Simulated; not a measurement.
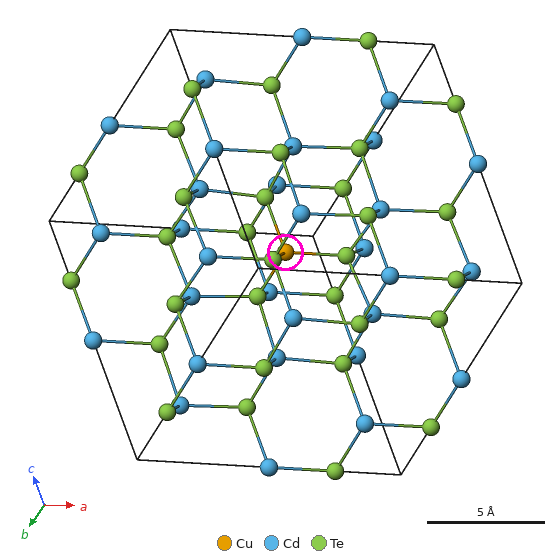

An orthographic ball-and-stick view of the structure, from a general direction. The box is the supercell; atoms on or close to its faces, edges and corners are drawn wherever they repeat. The host is CdTe, in a cell of 32 sites, and the cell carries a charge of -1. A ring marks the defect's site.

Describe the defect.

Copper on a cadmium site (a substitutional impurity). It is bonded to four Te in a tetrahedral arrangement at about 2.6 Å.

The atoms were relaxed in the host's cell with the program, DFT PBE, scalar-relativistic, plane waves, PAW.

Timing: the PBE relaxation behind this (32 atoms in its input) took 97 s of wall time on 8 threads of Arm Neoverse V1, with a peak memory of 3.9 GiB. The machine was shared, and the program was a development build.
